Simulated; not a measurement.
Zr$_{7}$NiO$_{16}$ (cell charge −1, with a compensating background) (cell with a defect)

Input

```
crystal:
  lattice:
    - [-4.2511892966, 0.0, -5.2149190201]
    - [5.128220385, 5.2112696573, -0.0073855488]
    - [5.128220385, -5.2112696573, -0.0073855488]
  atoms:
    - { symbol: Ni, position: [0.2039196763, 0.4503508485, 0.5013342543], spin: 2.0 }
    - { symbol: Zr, position: [0.2111830399, 0.9450870077, 0.986624763] }
    - { symbol: Zr, position: [0.7128849556, 0.4890247873, 0.9430609658] }
    - { symbol: Zr, position: [0.7139340669, 0.9872482117, 0.4468850146] }
    - { symbol: Zr, position: [0.29219196, 0.0137305073, 0.552502658] }
    - { symbol: Zr, position: [0.2867876867, 0.5125428698, 0.0642548305] }
    - { symbol: Zr, position: [0.7945606416, 0.061179135, 0.01720327] }
    - { symbol: Zr, position: [0.7873407336, 0.552105828, 0.5096834509] }
    - { symbol: O, position: [0.1528340067, 0.6888215784, 0.5173896205] }
    - { symbol: O, position: [0.150551579, 0.1949102732, 0.0136617266] }
    - { symbol: O, position: [0.6543355398, 0.026795505, 0.6948404902] }
    - { symbol: O, position: [0.6475754992, 0.5237290416, 0.1905948944] }
    - { symbol: O, position: [0.9793306721, 0.3922438677, 0.1304870714] }
    - { symbol: O, position: [0.9805081121, 0.8893092388, 0.6303332616] }
    - { symbol: O, position: [0.5297559343, 0.3597321207, 0.6092934498] }
    - { symbol: O, position: [0.5243210419, 0.8620910329, 0.1089189571] }
    - { symbol: O, position: [0.4777015946, 0.13461063, 0.8930547929] }
    - { symbol: O, position: [0.47783842, 0.6337808099, 0.3969723776] }
    - { symbol: O, position: [0.0291045675, 0.1149669963, 0.3657401246] }
    - { symbol: O, position: [0.0244850126, 0.6106283321, 0.8630998945] }
    - { symbol: O, position: [0.341539313, 0.4692660408, 0.7933937966] }
    - { symbol: O, position: [0.350954229, 0.9791551134, 0.3033016441] }
    - { symbol: O, position: [0.8473378232, 0.8065466771, 0.9771657945] }
    - { symbol: O, position: [0.8489807684, 0.3036757247, 0.4787571562] }
  host:
    lattice:
      - [5.128220385, 0.0, -0.0073855488]
      - [0.0, 5.2112696573, 0.0]
      - [-0.8770310884, 0.0, 5.2223045689]
    atoms:
      - { symbol: Zr, position: [0.7228105562, 0.956759471, 0.7906139656] }
      - { symbol: Zr, position: [0.7228105562, 0.543240529, 0.2906139656] }
      - { symbol: Zr, position: [0.2771894438, 0.456759471, 0.7093860344] }
      - { symbol: Zr, position: [0.2771894438, 0.043240529, 0.2093860344] }
      - { symbol: O, position: [0.0700315847, 0.1634255215, 0.8412436005] }
      - { symbol: O, position: [0.0700315847, 0.3365744785, 0.3412436005] }
      - { symbol: O, position: [0.5513872823, 0.2577276876, 0.0203395976] }
      - { symbol: O, position: [0.4486127177, 0.7577276876, 0.4796604024] }
      - { symbol: O, position: [0.5513872823, 0.2422723124, 0.5203395976] }
      - { symbol: O, position: [0.4486127177, 0.7422723124, 0.9796604024] }
      - { symbol: O, position: [0.9299684153, 0.6634255215, 0.6587563995] }
      - { symbol: O, position: [0.9299684153, 0.8365744785, 0.1587563995] }
total_charge: -1
basis:
  ecutwfc: 420
  xc_grid: 2
kpoints:
  mp_grid: { grid: [2, 2, 2], shift: [0.5, 0.5, 0.5] }
hamiltonian:
  xc: pbesol
scf:
  occupations: { method: gaussian, width: 0.01 }
output:
  forces: true
  stress: false
  eigenvalues: true
  populations: true
  charged_corrections:
    defect_position: [0.20938603, 0.44447803, 0.48771856]
    epsilon: [[23.2166, 0.0, 1.1987], [0.0, 21.3868, 0.0], [1.1987, 0.0, 17.0429]]
  write_density: true
  write_potential: true
  elf: true
  volumetric_format: npy
magnetization:
  spin_polarized: true
relax:
  adjacent_minimum: "off"
  f_tol: 0.025
  max_steps: 45
```

Run with:

```sh
dft run input.yaml --threads 4 --pin off --max-ram 10240MiB --backend cpu --events-out ev --progress --plain --runs-dir out
```

The fields are those of the run's last geometry, not of the input's.

Spin-polarised.

Method: DFT PBEsol, scalar-relativistic, plane waves, PAW.

In a PAW calculation such maps are meaningful between the atoms, not at the nuclei.

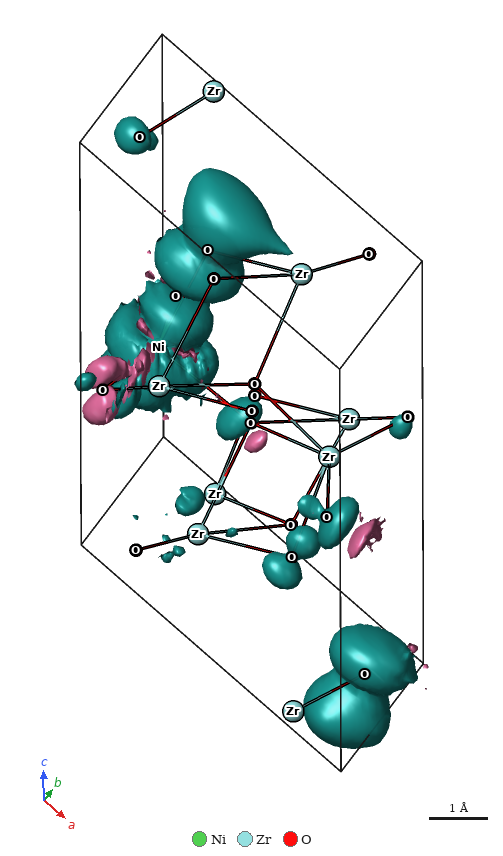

Figure 1. Isosurfaces of the spin density at +0.005 (teal) and −0.005 e/Å³ (pink), seen slightly off an axis. Sticks mark near contacts.

Where is the spin, and how is it ordered?

The largest spin moments sit on Ni: +0.7 μB in one cell of 24 atoms, with smaller moments on other sites: O (up to +0.10 μB): a single local moment. The cell of the calculation (24 atoms) carries 1.0 μB of net spin moment.

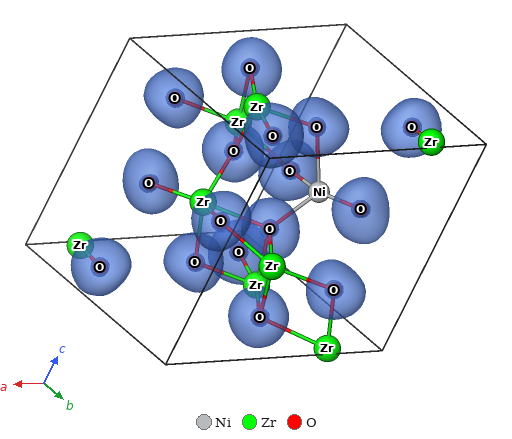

Figure 2. Isosurface of the ELF at 0.6 (blue), seen at an oblique angle. Only the valence region is drawn (cores and ρ < 0.01 e/Å³ removed). Sticks mark near contacts.

Describe the localisation domains.

The ELF exceeds this value in 16 regions wrapped around O (the valence shell of each), counted in one cell of 24 atoms. Regions shared between cells count once. Profiles from the grid: Ni–O (1.86 Å): the ELF peaks at about 0.80 in the valence shell of O, 0.6 Å from its nucleus, and is about 0.30 at the midpoint (no localised pair shows between them). Zr–O (2.03 Å): the ELF peaks at about 0.85 in the valence shell of O, 0.6 Å from its nucleus, and drops to about 0.25 between the two atoms; no localised pair shows between them.

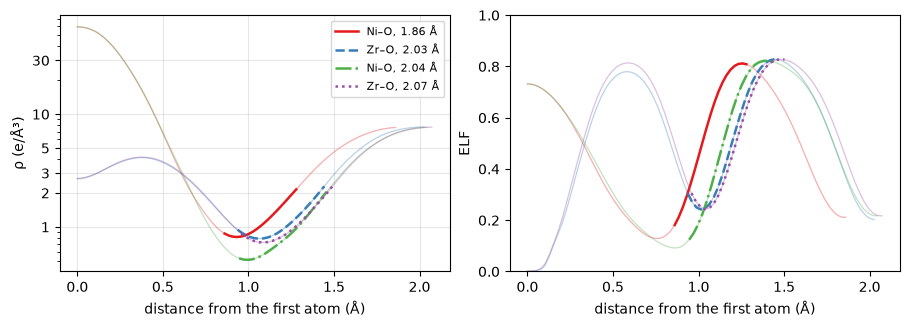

Figure 3. Valence electron density and ELF along straight lines between neighbouring atoms. Thin, pale parts lie inside the atomic spheres.

Compare the contacts.

Ni–O (1.86 Å): ρ is about 0.81 e/Å³ halfway; the ELF peaks at about 0.80 in the valence shell of O, 0.6 Å from its nucleus, and is about 0.30 at the midpoint (no shared electron pair shows on this line).
Zr–O (2.03 Å): ρ is about 0.81 e/Å³ halfway; the ELF peaks at about 0.85 in the valence shell of O, 0.6 Å from its nucleus, and drops to about 0.25 between the two atoms: no localised pair shows between them.
Ni–O (2.04 Å): ρ is about 0.52 e/Å³ halfway; the ELF peaks at about 0.80 in the valence shell of O, 0.6 Å from its nucleus, and is about 0.20 at the midpoint (no localised pair shows between them).
Zr–O (2.07 Å): the density is about 0.75 e/Å³ at the midpoint; the ELF peaks at about 0.85 in the valence shell of O, 0.6 Å from its nucleus, and drops to about 0.25 between the two atoms; no shared electron pair shows on this line.

Does the calculation give a band gap?

It is gapped, with a Kohn–Sham gap of 0.62 eV at the computed k-points (the band edges may lie off the mesh, which would make the gap smaller).

Time and hardware: the PBEsol relaxation behind this (24 atoms in its input) took 2.1 min (wall time) on 4 threads of Intel Xeon 6975P-C (Granite Rapids), with a peak memory of 1.2 GiB. The machine was shared with other jobs. The program was a development build.
